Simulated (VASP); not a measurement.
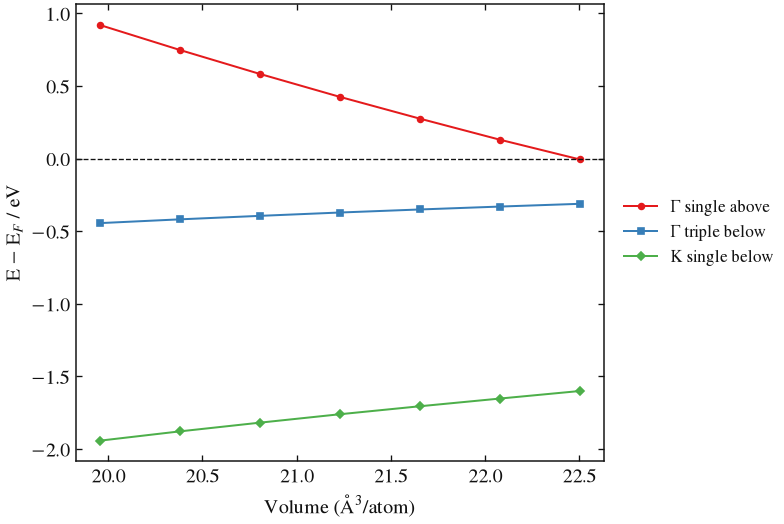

Levels at named k points against volume, from the Fermi level of each run. Each is named by its point, its degeneracy (spin aside) and its side of the Fermi level at the middle volume, where it is the nearest level on that side.

System: rocksalt InP, space group Fm-3m (No. 225), 2 atoms in the primitive cell. The cell is scaled at fixed shape and fractional positions; at the middle volume, cubic a = 5.538 Å. Level of theory: PBE, VASP PAW PBE potentials, release 64 (In_d, P), no spin polarisation, no spin-orbit coupling, 8×8×8 k mesh, 520 eV cutoff, Fermi-Dirac smearing of 0.05 eV; code VASP 6.6.1.

> How does each level move against the Fermi level from 19.95 Å³/atom to 22.50 Å³/atom?

Γ single above goes from +0.92 to −0.01 eV, Γ triple below goes from −0.45 to −0.31 eV and K single below goes from −1.94 to −1.60 eV.

```
       volume  Γ single above (eV)  Γ triple below (eV)  K single below (eV)
19.95 Å³/atom                 0.92                −0.45                −1.94
20.38 Å³/atom                 0.75                −0.42                −1.88
20.80 Å³/atom                 0.58                −0.40                −1.82
21.23 Å³/atom                 0.42                −0.37                −1.76
21.65 Å³/atom                 0.28                −0.35                −1.71
22.08 Å³/atom                 0.13                −0.33                −1.65
22.50 Å³/atom                −0.01                −0.31                −1.60
```

Spin-orbit coupling is left out, which matters for In. The usual form of InP is zincblende. The Fermi level is that of this mesh and smearing. The pressure runs from 5 to −4 GPa along the series.

Wall-clock times with 2 atoms in the input: PBE single point, 12 s; PBE equation of state (6 runs), 14 to 17 s each. They ran on one MPI rank of Intel Xeon 6975P-C (Granite Rapids). Launch command: `mpirun -np 1 vasp_std > vasp.out`. The times give a sense of scale, and aren't a controlled comparison. The hosts were shared with other jobs, which can slow a run.
